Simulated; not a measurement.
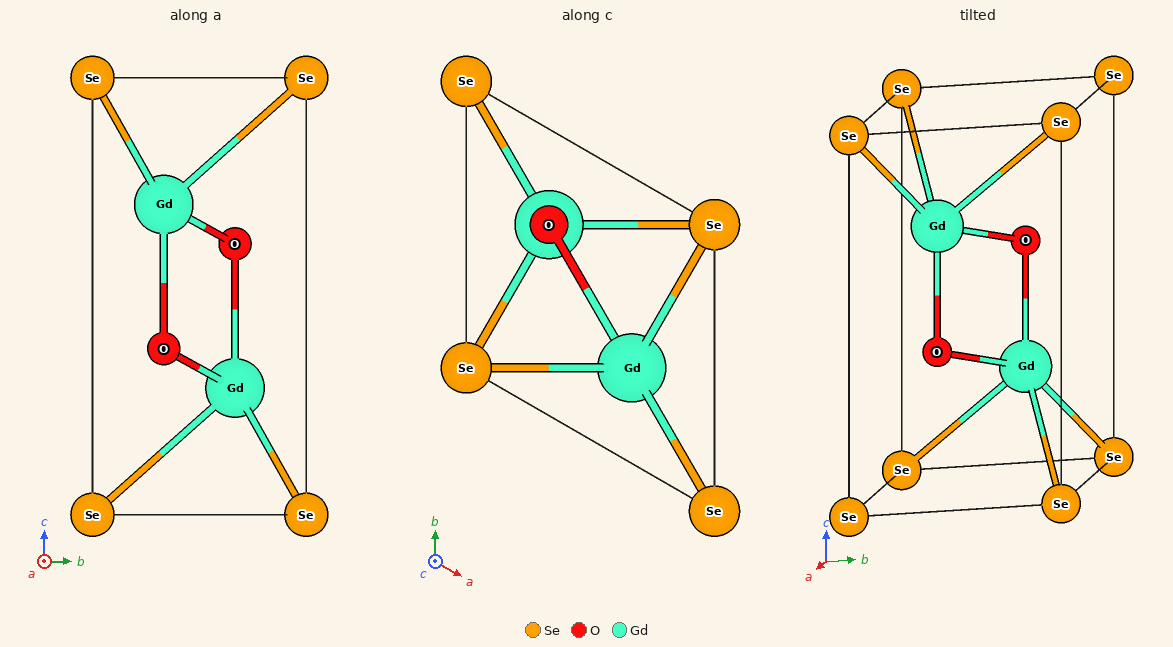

Drawn in the ball-and-stick manner and seen along the a axis, along the c axis and slightly off an axis. The frame is the conventional unit cell; atoms at its boundary are shown with their periodic copies.

A stick is drawn for Gd–O up to 2.87 Å, Gd–Se up to 3.80 Å (cut-off distances).

**Work out the formula from the picture.**

Gd2SeO2. The cell holds 2 Gd, 1 Se, 2 O, counting shared atoms by their share.

**Which of the Bravais lattices applies?**

Primitive hexagonal lattice; the crystal system is trigonal.

**Which known structure type is this?**

La₂O₂S type.

**In how many dimensions do the bonds extend?**

The bonds build a three-dimensional framework.

The geometry is that of a structure as deposited in the Crystallography Open Database, scaled to 102.4 % of the listed volume, without relaxation. It was the input of a calculation with the program.

Run time: the run behind this (5 atoms in its input) needed 2.2 min of wall time on one thread (processor not recorded). The program was a development build.
